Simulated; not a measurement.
System: a (100) slab cut from GaN (F-43m), unrelaxed, of composition Ga5N6 (not the bulk's), ended by N planes, 11 atoms in the cell.

```cif
data_structure
_symmetry_space_group_name_H-M 'P 1'
_symmetry_Int_Tables_number 1
_cell_length_a 3.2163
_cell_length_b 3.2163
_cell_length_c 26.3712
_cell_angle_alpha 90.000
_cell_angle_beta 90.000
_cell_angle_gamma 90.000
_cell_volume 272.79
loop_
_atom_site_label
_atom_site_type_symbol
_atom_site_fract_x
_atom_site_fract_y
_atom_site_fract_z
_atom_site_occupancy
N1 N 0.00000 0.50000 0.28440 1
Ga1 Ga 0.50000 0.50000 0.32752 1
N2 N 0.50000 0.00000 0.37064 1
Ga2 Ga 0.00000 0.00000 0.41376 1
N3 N 0.00000 0.50000 0.45688 1
Ga3 Ga 0.50000 0.50000 0.50000 1
N4 N 0.50000 0.00000 0.54312 1
Ga4 Ga 0.00000 0.00000 0.58624 1
N5 N 0.00000 0.50000 0.62936 1
Ga5 Ga 0.50000 0.50000 0.67248 1
N6 N 0.50000 0.00000 0.71560 1
```

Method: DFT PBE, scalar-relativistic, plane waves, PAW, no spin polarisation, 8×8×1 k mesh, 420 eV cutoff, Gaussian smearing of 0.05 eV.

What does the potential across the slab give for the work function?

The work function is 8.22 eV, the same on both faces. The two vacuum levels agree, so the slab has no net dipole along its normal. The outermost atoms are 11.4 Å apart, which leaves 15.0 Å of vacuum in a cell 26.4 Å high.

The electron count is odd and the run has no spin polarisation, so a magnetic state may lie lower. The atoms aren't at rest in this cell (largest force 1.7 eV/Å), so the relaxed material can differ.

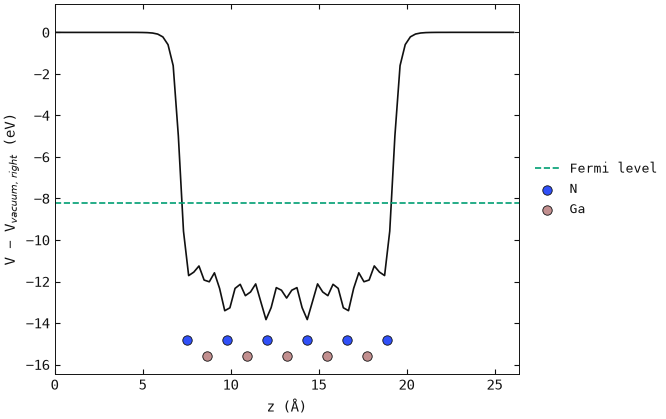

Plane-averaged electrostatic potential energy of an electron across the slab; circles at the bottom mark the heights of the atoms.

Time and hardware: the PBE single point behind this (11 atoms in its input) took 66 s of wall time on one thread of Intel Xeon at 2.5 GHz (Skylake/Cascade Lake), with a peak memory of 0.62 GiB. Command: `dft run input.yaml --threads 1 --pin off --max-ram 2560MiB --backend cpu --events-out ev --progress --plain --runs-dir out`. The host was shared with other jobs. The program was a development build.
